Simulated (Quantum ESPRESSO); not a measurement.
Run report: Cu, geometry relaxation (part 2 of 2)

The same run, continued: Cu (Cmcm, 2 atoms in the cell); Kohn-Sham DFT of a periodic cell, PBEsol, GBRV 1.5 PBEsol, no spin polarisation (Quantum ESPRESSO 7.5); cutoff 761.92 eV, 10×10×6 k-mesh, fermi-dirac of 0.05 eV. The structure derives from a Materials Project entry.

### Log, continued
```
          total   stress  (Ry/bohr**3)                   (kbar)     P=      -28.76
  -0.00023847   0.00000000   0.00000000          -35.08        0.00        0.00
   0.00000000  -0.00018574   0.00000000            0.00      -27.32        0.00
   0.00000000   0.00000000  -0.00016242            0.00        0.00      -23.89

     Energy error            =      7.9E-07 Ry
     Gradient error          =      5.5E-04 Ry/Bohr

     number of scf cycles    =   3
     number of bfgs steps    =   2

     energy             old  =    -807.0236250371 Ry
     energy             new  =    -807.0236258293 Ry

     CASE: energy            _new < energy            _old

     new trust radius        =       0.0010367399 bohr
     new conv_thr            =            4.0E-12 Ry

ATOMIC_POSITIONS (crystal)
Cu               0.6669507426        0.3339014852        0.7500000000
Cu               0.3330492574        0.6660985148        0.2500000000

     NEW-OLD atomic charge density approx. for the potential

     Check: negative core charge=   -0.000002

     Self-consistent Calculation

     iteration #  1     ecut=    56.00 Ry     beta= 0.50
     Davidson diagonalization with overlap
     ethr =  1.00E-06,  avg # of iterations =  3.0

     Threshold (ethr) on eigenvalues was too large:
     Diagonalizing with lowered threshold

     Davidson diagonalization with overlap
     ethr =  4.20E-10,  avg # of iterations =  5.3

     total energy              =    -807.02362691 Ry
     estimated scf accuracy    <       0.00000027 Ry

     iteration #  2     ecut=    56.00 Ry     beta= 0.50
     Davidson diagonalization with overlap
     ethr =  7.14E-10,  avg # of iterations =  1.2

     total energy              =    -807.02362691 Ry
     estimated scf accuracy    <       0.00000003 Ry

     iteration #  3     ecut=    56.00 Ry     beta= 0.50
     Davidson diagonalization with overlap
     ethr =  8.59E-11,  avg # of iterations =  2.0

     total energy              =    -807.02362692 Ry
     estimated scf accuracy    <          5.3E-10 Ry

     iteration #  4     ecut=    56.00 Ry     beta= 0.50
     Davidson diagonalization with overlap
     ethr =  1.41E-12,  avg # of iterations =  2.2

     total energy              =    -807.02362692 Ry
     estimated scf accuracy    <          3.9E-10 Ry

     iteration #  5     ecut=    56.00 Ry     beta= 0.50
     Davidson diagonalization with overlap
     ethr =  1.03E-12,  avg # of iterations =  1.4

     total energy              =    -807.02362692 Ry
     estimated scf accuracy    <          7.9E-12 Ry

     iteration #  6     ecut=    56.00 Ry     beta= 0.50
     Davidson diagonalization with overlap
     ethr =  1.00E-13,  avg # of iterations =  2.0

     End of self-consistent calculation

     Number of k-points >= 100: set verbosity='high' to print the bands.

     the Fermi energy is    16.2621 ev

!    total energy              =    -807.02362692 Ry
     estimated scf accuracy    <          2.6E-13 Ry
     smearing contrib. (-TS)   =      -0.00056956 Ry
     internal energy E=F+TS    =    -807.02305736 Ry

     The total energy is F=E-TS. E is the sum of the following terms:
     one-electron contribution =    -530.34693880 Ry
     hartree contribution      =     288.28278718 Ry
     xc contribution           =     -76.80759673 Ry
     ewald contribution        =    -488.15130901 Ry

     convergence has been achieved in   6 iterations

     Forces acting on atoms (cartesian axes, Ry/au):

     atom    1 type  1   force =     0.00000000    0.00049680    0.00000000
     atom    2 type  1   force =    -0.00000000   -0.00049680    0.00000000

     Total force =     0.000703     Total SCF correction =     0.000004

     Computing stress (Cartesian axis) and pressure

          total   stress  (Ry/bohr**3)                   (kbar)     P=      -28.75
  -0.00023749   0.00000000   0.00000000          -34.94        0.00        0.00
   0.00000000  -0.00018640   0.00000000            0.00      -27.42        0.00
   0.00000000   0.00000000  -0.00016240            0.00        0.00      -23.89

     Energy error            =      1.1E-06 Ry
     Gradient error          =      5.0E-04 Ry/Bohr

     number of scf cycles    =   4
     number of bfgs steps    =   3

     energy             old  =    -807.0236258293 Ry
     energy             new  =    -807.0236269162 Ry

     CASE: energy            _new < energy            _old

     new trust radius        =       0.0015551098 bohr
     new conv_thr            =            4.0E-12 Ry

ATOMIC_POSITIONS (crystal)
Cu               0.6671382328        0.3342764654        0.7500000000
Cu               0.3328617672        0.6657235346        0.2500000000

     NEW-OLD atomic charge density approx. for the potential

     Check: negative core charge=   -0.000002

     Self-consistent Calculation

     iteration #  1     ecut=    56.00 Ry     beta= 0.50
     Davidson diagonalization with overlap
     ethr =  1.00E-06,  avg # of iterations =  3.0

     Threshold (ethr) on eigenvalues was too large:
     Diagonalizing with lowered threshold

     Davidson diagonalization with overlap
     ethr =  9.59E-10,  avg # of iterations =  5.0

     total energy              =    -807.02362830 Ry
     estimated scf accuracy    <       0.00000061 Ry

     iteration #  2     ecut=    56.00 Ry     beta= 0.50
     Davidson diagonalization with overlap
     ethr =  1.61E-09,  avg # of iterations =  1.2

     total energy              =    -807.02362831 Ry
     estimated scf accuracy    <       0.00000007 Ry

     iteration #  3     ecut=    56.00 Ry     beta= 0.50
     Davidson diagonalization with overlap
     ethr =  1.93E-10,  avg # of iterations =  2.0

     total energy              =    -807.02362832 Ry
     estimated scf accuracy    <          1.1E-09 Ry

     iteration #  4     ecut=    56.00 Ry     beta= 0.50
     Davidson diagonalization with overlap
     ethr =  2.77E-12,  avg # of iterations =  2.8

     total energy              =    -807.02362832 Ry
     estimated scf accuracy    <          3.0E-11 Ry

     iteration #  5     ecut=    56.00 Ry     beta= 0.50
     Davidson diagonalization with overlap
     ethr =  1.00E-13,  avg # of iterations =  3.4

     End of self-consistent calculation

     Number of k-points >= 100: set verbosity='high' to print the bands.

     the Fermi energy is    16.2621 ev

!    total energy              =    -807.02362832 Ry
     estimated scf accuracy    <          3.0E-12 Ry
     smearing contrib. (-TS)   =      -0.00056940 Ry
     internal energy E=F+TS    =    -807.02305892 Ry

     The total energy is F=E-TS. E is the sum of the following terms:
     one-electron contribution =    -530.34638799 Ry
     hartree contribution      =     288.28253446 Ry
     xc contribution           =     -76.80759768 Ry
     ewald contribution        =    -488.15160771 Ry

     convergence has been achieved in   5 iterations

     Forces acting on atoms (cartesian axes, Ry/au):

     atom    1 type  1   force =     0.00000000    0.00041562    0.00000000
     atom    2 type  1   force =     0.00000000   -0.00041562    0.00000000

     Total force =     0.000588     Total SCF correction =     0.000014

     Computing stress (Cartesian axis) and pressure

          total   stress  (Ry/bohr**3)                   (kbar)     P=      -28.68
  -0.00023574   0.00000000   0.00000000          -34.68        0.00        0.00
   0.00000000  -0.00018710   0.00000000            0.00      -27.52        0.00
   0.00000000   0.00000000  -0.00016207            0.00        0.00      -23.84

     Energy error            =      1.4E-06 Ry
     Gradient error          =      4.2E-04 Ry/Bohr

     number of scf cycles    =   5
     number of bfgs steps    =   4

     energy             old  =    -807.0236269162 Ry
     energy             new  =    -807.0236283190 Ry

     CASE: energy            _new < energy            _old

     new trust radius        =       0.0023326648 bohr
     new conv_thr            =            4.0E-12 Ry

ATOMIC_POSITIONS (crystal)
Cu               0.6674194680        0.3348389358        0.7500000000
Cu               0.3325805320        0.6651610642        0.2500000000

     NEW-OLD atomic charge density approx. for the potential

     Check: negative core charge=   -0.000002

     Self-consistent Calculation

     iteration #  1     ecut=    56.00 Ry     beta= 0.50
     Davidson diagonalization with overlap
     ethr =  1.00E-06,  avg # of iterations =  3.0

     Threshold (ethr) on eigenvalues was too large:
     Diagonalizing with lowered threshold

     Davidson diagonalization with overlap
     ethr =  2.23E-09,  avg # of iterations =  4.8

     total energy              =    -807.02362988 Ry
     estimated scf accuracy    <       0.00000137 Ry

     iteration #  2     ecut=    56.00 Ry     beta= 0.50
     Davidson diagonalization with overlap
     ethr =  3.61E-09,  avg # of iterations =  1.1

     total energy              =    -807.02362988 Ry
     estimated scf accuracy    <       0.00000017 Ry

     iteration #  3     ecut=    56.00 Ry     beta= 0.50
     Davidson diagonalization with overlap
     ethr =  4.35E-10,  avg # of iterations =  2.0

     total energy              =    -807.02362991 Ry
     estimated scf accuracy    <          2.8E-09 Ry

     iteration #  4     ecut=    56.00 Ry     beta= 0.50
     Davidson diagonalization with overlap
     ethr =  7.31E-12,  avg # of iterations =  2.3

     total energy              =    -807.02362991 Ry
     estimated scf accuracy    <          2.4E-09 Ry

     iteration #  5     ecut=    56.00 Ry     beta= 0.50
     Davidson diagonalization with overlap
     ethr =  6.18E-12,  avg # of iterations =  1.2

     total energy              =    -807.02362991 Ry
     estimated scf accuracy    <          2.9E-11 Ry

     iteration #  6     ecut=    56.00 Ry     beta= 0.50
     Davidson diagonalization with overlap
     ethr =  1.00E-13,  avg # of iterations =  2.9

     End of self-consistent calculation

     Number of k-points >= 100: set verbosity='high' to print the bands.

     the Fermi energy is    16.2620 ev

!    total energy              =    -807.02362991 Ry
     estimated scf accuracy    <          3.2E-12 Ry
     smearing contrib. (-TS)   =      -0.00056912 Ry
     internal energy E=F+TS    =    -807.02306080 Ry

     The total energy is F=E-TS. E is the sum of the following terms:
     one-electron contribution =    -530.34554626 Ry
     hartree contribution      =     288.28207726 Ry
     xc contribution           =     -76.80758596 Ry
     ewald contribution        =    -488.15200584 Ry

     convergence has been achieved in   6 iterations

     Forces acting on atoms (cartesian axes, Ry/au):

     atom    1 type  1   force =     0.00000000    0.00028244    0.00000000
     atom    2 type  1   force =     0.00000000   -0.00028244    0.00000000

     Total force =     0.000399     Total SCF correction =     0.000009

     Computing stress (Cartesian axis) and pressure

          total   stress  (Ry/bohr**3)                   (kbar)     P=      -28.85
  -0.00023493   0.00000000   0.00000000          -34.56        0.00        0.00
   0.00000000  -0.00019000   0.00000000            0.00      -27.95        0.00
   0.00000000   0.00000000  -0.00016337            0.00        0.00      -24.03

     Energy error            =      1.6E-06 Ry
     Gradient error          =      2.8E-04 Ry/Bohr

     bfgs converged in   6 scf cycles and   5 bfgs steps
     (criteria: energy <  1.0E-05 Ry, force <  4.0E-04 Ry/Bohr)

     End of BFGS Geometry Optimization

     Final energy             =    -807.0236299149 Ry

     File ./tmp/pwscf.bfgs deleted, as requested
Begin final coordinates

ATOMIC_POSITIONS (crystal)
Cu               0.6674194680        0.3348389358        0.7500000000
Cu               0.3325805320        0.6651610642        0.2500000000
End final coordinates

=------------------------------------------------------------------------------=
   JOB DONE.
=------------------------------------------------------------------------------=
```

### Trajectory as extended XYZ (Å, eV, eV/Å), 6 frames, from step=0 to step=5
```
2
Lattice="2.5594 0.0000 0.0000 -1.2797 2.1946 0.0000 0.0000 0.0000 4.1126" Properties=species:S:1:pos:R:3:forces:R:3 step=0 energy=-10980.11578
Cu    1.2797    0.7315    3.0844    0.0000   0.0162   0.0000
Cu    0.0000    1.4631    1.0281    0.0000  -0.0162   0.0000
2
Lattice="2.5594 0.0000 0.0000 -1.2797 2.1946 0.0000 0.0000 0.0000 4.1126" Properties=species:S:1:pos:R:3:forces:R:3 step=1 energy=-10980.11578
Cu    1.2797    0.7319    3.0844    0.0000   0.0169   0.0000
Cu    0.0000    1.4627    1.0281    0.0000  -0.0169   0.0000
2
Lattice="2.5594 0.0000 0.0000 -1.2797 2.1946 0.0000 0.0000 0.0000 4.1126" Properties=species:S:1:pos:R:3:forces:R:3 step=2 energy=-10980.11580
Cu    1.2797    0.7322    3.0844    0.0000   0.0143   0.0000
Cu    0.0000    1.4624    1.0281    0.0000  -0.0143   0.0000
2
Lattice="2.5594 0.0000 0.0000 -1.2797 2.1946 0.0000 0.0000 0.0000 4.1126" Properties=species:S:1:pos:R:3:forces:R:3 step=3 energy=-10980.11581
Cu    1.2797    0.7328    3.0844    0.0000   0.0128   0.0000
Cu    0.0000    1.4618    1.0281    0.0000  -0.0128   0.0000
2
Lattice="2.5594 0.0000 0.0000 -1.2797 2.1946 0.0000 0.0000 0.0000 4.1126" Properties=species:S:1:pos:R:3:forces:R:3 step=4 energy=-10980.11583
Cu    1.2797    0.7336    3.0844    0.0000   0.0107   0.0000
Cu    0.0000    1.4610    1.0281    0.0000  -0.0107   0.0000
2
Lattice="2.5594 0.0000 0.0000 -1.2797 2.1946 0.0000 0.0000 0.0000 4.1126" Properties=species:S:1:pos:R:3:forces:R:3 step=5 energy=-10980.11585
Cu    1.2797    0.7348    3.0844    0.0000   0.0073   0.0000
Cu    0.0000    1.4598    1.0281    0.0000  -0.0073   0.0000
```

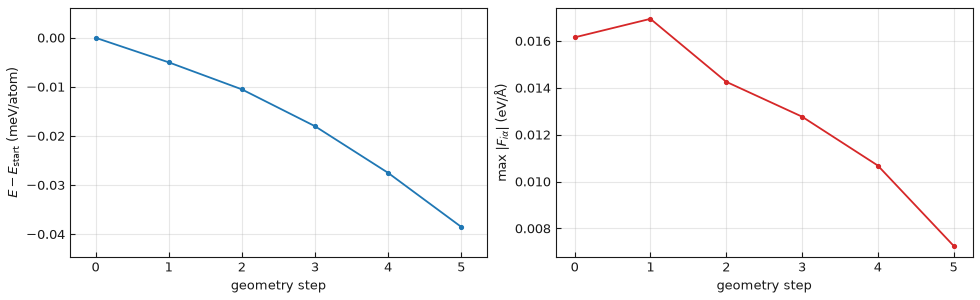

**Figure 1.** Progress of the relaxation, step by step (steps are counted from 0). The atoms keep their places (all moves are under 0.005 Å). The lattice vectors keep their values. The space group stays Cmcm (No. 63). The energy falls by next to nothing (0.0 meV per atom) in 5 geometry steps. Largest force component: 0.016 eV/Å at the start, 0.0073 eV/Å at the end.

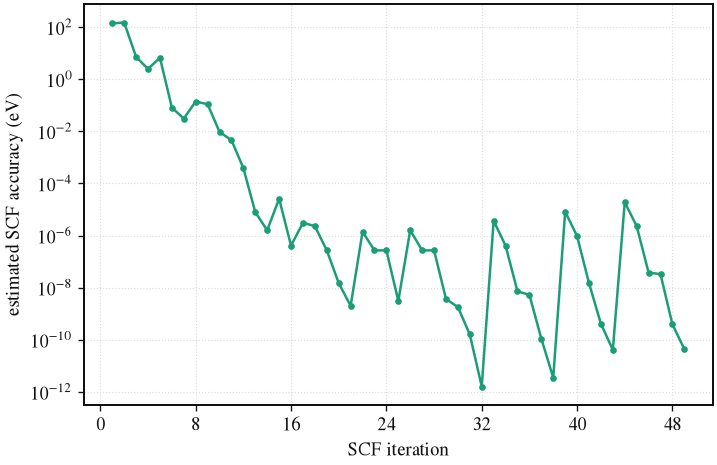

**Figure 2.** Convergence of the self-consistent field: estimated SCF accuracy against the iteration. The field takes 49 iterations in all.

This output came from the following input.

### Input
```
&CONTROL
  calculation = 'relax'
  prefix = 'pwscf'
  outdir = './tmp'
  pseudo_dir = './pseudo'
  tprnfor = .true.
  tstress = .true.
  disk_io = 'low'
  nstep = 40
  forc_conv_thr = 0.0004
  etot_conv_thr = 1d-05
/
&SYSTEM
  ibrav = 0
  celldm(1) = 8
  nat = 2
  ntyp = 1
  ecutwfc = 56
  ecutrho = 448
  nbnd = 27
  occupations = 'smearing'
  smearing = 'fd'
  degauss = 0.00367493
/
&ELECTRONS
  conv_thr = 4d-10
  electron_maxstep = 120
  mixing_beta = 0.5
/
&IONS
  ion_dynamics = 'bfgs'
/
ATOMIC_SPECIES
Cu    63.5460 cu_pbesol_v1.2.uspp.F.UPF
CELL_PARAMETERS alat
  0.6045795207556   0.0000000000000   0.0000000000000
 -0.3022897603660   0.5183972510728   0.0000000000000
  0.0000000000000   0.0000000000000   0.9714541072598
ATOMIC_POSITIONS crystal
Cu     0.6666666667    0.3333333333    0.7500000000
Cu     0.3333333333    0.6666666667    0.2500000000
K_POINTS automatic
10 10 6 0 0 0
```

Launched with:
```bash
OMP_NUM_THREADS=1 mpirun -n 2 pw.x -nk 2 -in pw.in > pw.out
```

### Key numbers

- outcome: converged
- space group (tolerance 0.01 Å): Cmcm (63)
- electrons treated: 38
- free energy: −10980.1159 eV
- Fermi energy: 16.262 eV
- gap on the k-point mesh: none (metallic)
- pressure: −2.88 GPa
- final volume: 23.10 Å³
- largest force (length of the vector) at the end: 0.007 eV/Å
- final cell: a = 2.559 Å, b = 2.540 Å, c = 4.113 Å, α = 90.00°, β = 90.00°, γ = 120.25°
- hardware: 2 threads of Arm Neoverse N1, 24 GiB of memory available, shared host
- wall time: 4.4 min (CPU time 8.8 min)
- peak memory: 0.24 GiB
